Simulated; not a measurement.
**A series of single points on AlGaP$_{2}$**

System: AlGaP$_{2}$ (P-4m2, 4 atoms in the cell).
Method: DFT PBEsol, scalar-relativistic, plane waves, PAW, PAW set soft_1, no spin polarisation.

The 7 runs differ only in the geometry, by a shift of atoms along one path in a fixed cell. The shift s is measured from run 4: P4 moves along the Cartesian direction (0.00, 0.00, 1.00), and P3 with it in fixed proportion. The structure derives from a Materials Project entry.

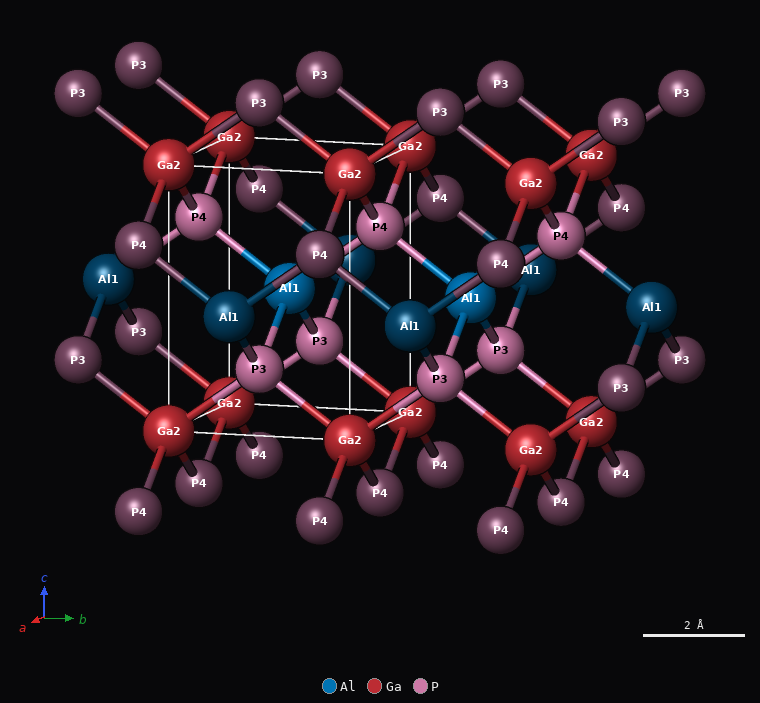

Figure 1. The structure of run 4 (ball-and-stick view of the cell of the calculation, repeated 1 × 2 × 1, seen slightly off an axis; neighbours outside the cell are drawn fainter; atoms are numbered from 1 in the order of the input).

**Input of run 4**
```yaml
crystal:
  lattice:
    - [3.7982148907, 0.0, 0.0]
    - [0.0, 3.7982148907, 0.0]
    - [0.0, 0.0, 5.3662594204]
  atoms:
    - { symbol: Al, position: [0.5, 0.5, 0.5] }
    - { symbol: Ga, position: [0.0, 0.0, 0.0] }
    - { symbol: P, position: [0.0, 0.5, 0.2497167089] }
    - { symbol: P, position: [0.5, 0.0, 0.7502832911] }
basis:
  ecutwfc: 420
kpoints:
  mp_grid: { grid: [8, 8, 6] }
hamiltonian:
  xc: pbesol
  pseudopotentials: { kind: paw, paw: { folder: soft_1 } }
scf:
  occupations: { method: gaussian, width: 0.05 }
output:
  forces: true
  stress: true
  eigenvalues: true
```

Command:
```bash
dft run input.yaml --threads 1 --pin off --max-ram 2048MiB --backend cpu --events-out ev --progress --plain --runs-dir out
```

Run 2 differs from it as follows:
```diff
-    - { symbol: P, position: [0.0, 0.5, 0.2497167089] }
-    - { symbol: P, position: [0.5, 0.0, 0.7502832911] }
+    - { symbol: P, position: [0.0, 0.5, 0.2802903909] }
+    - { symbol: P, position: [0.5, 0.0, 0.7197096091] }
```

**Results, with one run withheld**

```csv
run,shift s of P4 (Å),"free energy per atom, from the lowest run given (meV)",pressure (GPa),gap on the mesh (eV),force along the path (eV/Å)
1,−0.2461,232.86,7.91,0.27,7.295
2,−0.1641,?,?,?,?
3,−0.0820,27.13,4.99,1.14,2.602
4,0.0000,0.00,4.55,1.38,0.030
5,0.0820,26.28,4.80,1.28,−2.598
6,0.1641,106.51,5.77,1.28,−5.213
7,0.2461,239.41,7.42,1.21,−7.734
```

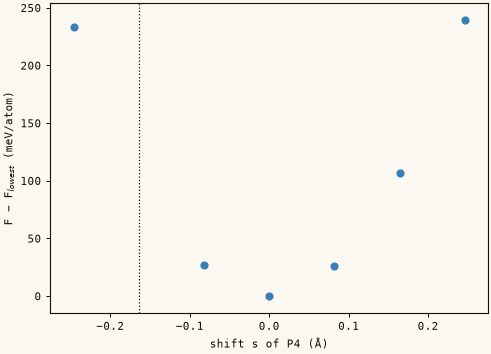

Figure 2. Free energy per atom of the runs given; the dotted line marks run 2.

What should run 2 give?

A cubic polynomial in the coordinate, fitted to the 6 runs given, misses them by at most 0.51 meV per atom. With x = s − 0.0274, it reads F = 3.2816 + 210.88 x + 3916.3 x² + 275.49 x³ (meV per atom). At run 2 it gives 104.58 meV per atom, and the run itself gives 105.93. The slope of the fit gives a force −dF/ds of 5.035 eV/Å along the path (summed over the atoms that move), and the printed forces give 5.050 eV/Å. The fit has its minimum at s = 0.0004 Å. So low a polynomial doesn't follow these energies more closely. The gap on the mesh lies between 0.27 eV (run 1) and 1.38 eV (run 4); run 2 has 0.73 eV. These are gaps of this functional on this mesh, which can miss the band edges; they aren't the measured gap.

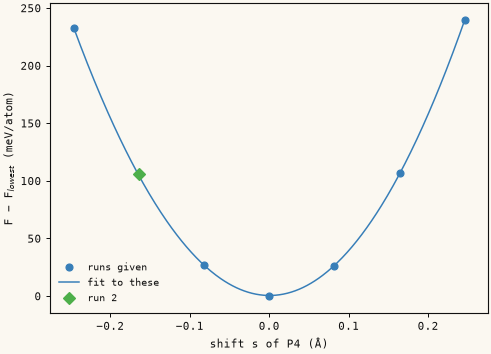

Figure 3. The fit and the withheld run.

**Output, shortened to warnings, some set-up lines, iterations and results (run 2)**
```
Warning: [file] the record states the generating functional pbe (its physics header spells it `PBE`), which answers neither for hamiltonian.xc's functional nor for the pbesol family's — results may be inconsistent (PPs are generated against a specific XC)
Warning: [file] the record states the generating functional pbe (its physics header spells it `PBE`), which answers neither for hamiltonian.xc's functional nor for the pbesol family's — results may be inconsistent (PPs are generated against a specific XC)
Warning: [file] the record states the generating functional pbe (its physics header spells it `PBE`), which answers neither for hamiltonian.xc's functional nor for the pbesol family's — results may be inconsistent (PPs are generated against a specific XC)
Basis set: ecut = 420 eV, 1489 PW (Γ), exchange–correlation on 54×54×72 points (8 copies of the dense FFT grid, shifted against one another)
Symmetry: 8 space group operations
k-points: 60 of 384 (time reversal used)
Initial density: superposition of atomic densities (chi_scale 0.1, normalization cell, long waves kept (reshape's long-wave potential 0.01 eV rms))
[...]
SCF iter   1: F=—  HF=-5749.892419 eV  |F-HF|=—  |Δ(HF+E_count)|=         —  Δρ=4.96e-2  dr2=1.84e0  ethr=3.10e-3  ⟨swp⟩=7.2  Hψ=6571  notcnv=0
SCF iter   2: F=—  HF=-5749.390210 eV  |F-HF|=—  |Δ(HF+E_count)|=   5.02e-1  Δρ=2.13e-2  dr2=3.08e-1  ethr=3.10e-3  ⟨swp⟩=3.0  Hψ=2386  notcnv=0
SCF iter   3: F=—  HF=-5749.334622 eV  |F-HF|=—  |Δ(HF+E_count)|=   5.56e-2  Δρ=8.98e-3  dr2=9.52e-2  ethr=1.18e-3  ⟨swp⟩=3.9  Hψ=2188  notcnv=0
SCF iter   4: F=—  HF=-5749.307568 eV  |F-HF|=—  |Δ(HF+E_count)|=   2.71e-2  Δρ=2.60e-3  dr2=6.21e-3  ethr=3.66e-4  ⟨swp⟩=4.0  Hψ=2407  notcnv=0
SCF iter   5: F=—  HF=-5749.305965 eV  |F-HF|=—  |Δ(HF+E_count)|=   1.60e-3  Δρ=4.77e-4  dr2=9.56e-5  ethr=2.39e-5  ⟨swp⟩=2.8  Hψ=1949  notcnv=0
SCF iter   6: F=—  HF=-5749.305910 eV  |F-HF|=—  |Δ(HF+E_count)|=   5.46e-5  Δρ=4.66e-5  dr2=1.23e-6  ethr=3.68e-7  ⟨swp⟩=2.6  Hψ=1554  notcnv=0
SCF iter   7: F=-5749.305911 eV  HF=-5749.305911 eV  |F-HF|=3.77e-8  |Δ(HF+E_count)|=   5.09e-7  Δρ=1.22e-5  dr2=6.52e-8  ethr=3.85e-10  ⟨swp⟩=9.1  Hψ=6054  notcnv=0
SCF 1 converged in 7 iterations: F = -5749.305911 eV  dr2 = 6.52e-8
SCF converged after 7 iterations
Free energy (F): -5749.305911 eV
Harris-Foulkes:  -5749.305911 eV  (|F-HF|=3.77e-8)
Internal energy: -5749.305911 eV  (E = F + TS)
E sigma→0 (E₀):  -5749.305911 eV
Fermi energy:    6.896061 eV
--- Per-component energies (eV) ---
  E_band       = -53.426836
  E_kinetic    = 276.057537
  E_local      = -1956.082860  (includes V_loc(G=0)·N_el)
  E_nonlocal   = -14.959964
  E_hartree    = 1139.079097
  E_xc         = -246.137249
  E_vxc        = -209.482485  (∫ρ·V_xc dr)
  E_paw        = -3496.328759  (= ΣΔE_a)
  E_vpaw       = -427.117134  (= ΣTr[D̂ρ^β])
  E_aug_tail   = -0.000211  (compensation charges beyond the density's cutoff)
  E_ewald      = -1451.907813
  E_core_change = 0.974310  (= ΣΔE_core)
  E_smearing   = -0.000000  (= −TS)
  E_closure    = 0.000000  (closes the sum)
  Σ components = -5749.305911   (vs F -5749.305911, Δ=0.00e0)
--- Forces (eV/Å), atoms counted from 1 ---
  atom   1  Al    -0.00000000     0.00000000     0.00000000
  atom   2  Ga    -0.00000000     0.00000000     0.00000000
  atom   3  P      0.00000000     0.00000000    -2.52518506
  atom   4  P      0.00000000     0.00000000     2.52518506
  max |Σ_I F_I| component: 5.90e-17 eV/Å
--- Stress (GPa, compression-positive) ---
        7.405877       0.000000      -0.000000
        0.000000       7.405877       0.000000
       -0.000000       0.000000       3.578658
  P = ⅓ Tr σ = 6.1301 GPa (61.301 kbar)
```

The program warns: the PAW datasets were made with another functional.

Run times: 7 timed runs behind this (PBEsol single point; inputs of 4 atoms) needed 9.2 to 9.8 s of wall time each (median 9.5 s), on one thread of Arm Neoverse V1. The hosts were shared with other jobs. The program was a development build.
